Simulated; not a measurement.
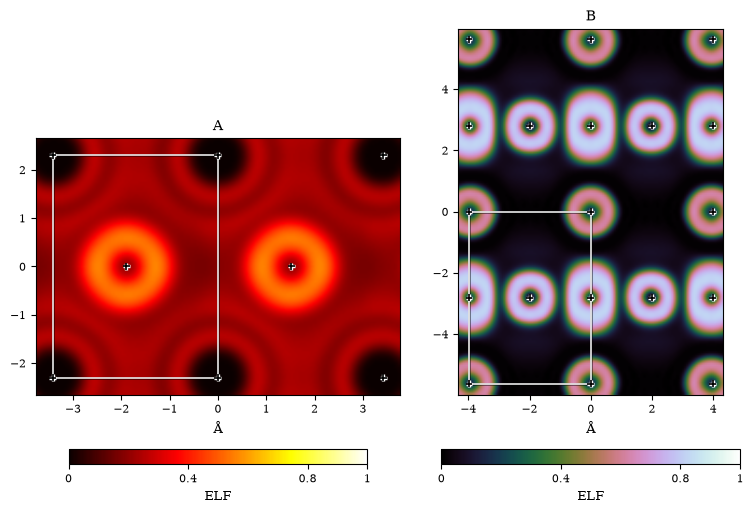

The ELF of 2 systems, each on a plane through atoms (crosses mark nuclei in the plane).

Computed with DFT PBE, scalar-relativistic, plane waves, PAW.

System 1: NaNbO3, the (101̄) plane of the conventional cell. Space group Pm-3m.

```
Na Nb O
1.0
     3.97645    0.00000    0.00000
     0.00000    3.97645    0.00000
     0.00000    0.00000    3.97645
Na Nb O
1 1 3
Direct
  0.00000 0.00000 0.00000
  0.50000 0.50000 0.50000
  0.50000 0.50000 0.00000
  0.00000 0.50000 0.50000
  0.50000 0.00000 0.50000
```

System 2: InPd, the (110) plane of the conventional cell. Space group Pmm2; a structure from a database of computed crystals, not necessarily the ambient phase; changed on purpose from its base cell (mode 4 frozen in at -0.096 Å, strain +e along z and -e/2 along x and y -0.0700); not relaxed (largest force 0.7 eV/Å); computed pressure about 2 GPa in this cell; computed without spin polarisation.

```
CELL_PARAMETERS angstrom
0.00000 0.00000 3.07390
0.00000 3.42095 0.00000
-3.42095 0.00000 0.00000
ATOMIC_POSITIONS crystal
In 0.00000 0.00000 0.02692
Pd 0.50000 0.50000 0.47096
```

Which map belongs to which system?

Answer. Panel A is system 2, InPd: the plane holds In and Pd. In–Pd (2.76 Å): the ELF is about 0.25 at the midpoint (no shared electron pair shows on this line). Panel B is system 1, NaNbO3: the plane holds Na, Nb and O. Nb–O (1.99 Å): the ELF peaks at about 0.80 in the valence shell of O, 0.6 Å from its nucleus, and drops to about 0.20 between the two atoms; no shared electron pair shows on this line.

Of two timed runs behind this (PBE single point; inputs of 2 to 5 atoms), the shorter needed 8.3 s of wall time and the longer 23 s, on one thread of Intel Xeon 6975P-C (Granite Rapids) or Intel Xeon Platinum 8259CL (Skylake/Cascade Lake). Launch command: `dft run input.yaml --threads 1 --pin off --max-ram 2048MiB --backend cpu --events-out ev --progress --plain --runs-dir out`. The hosts were shared with other jobs. The program was a development build.
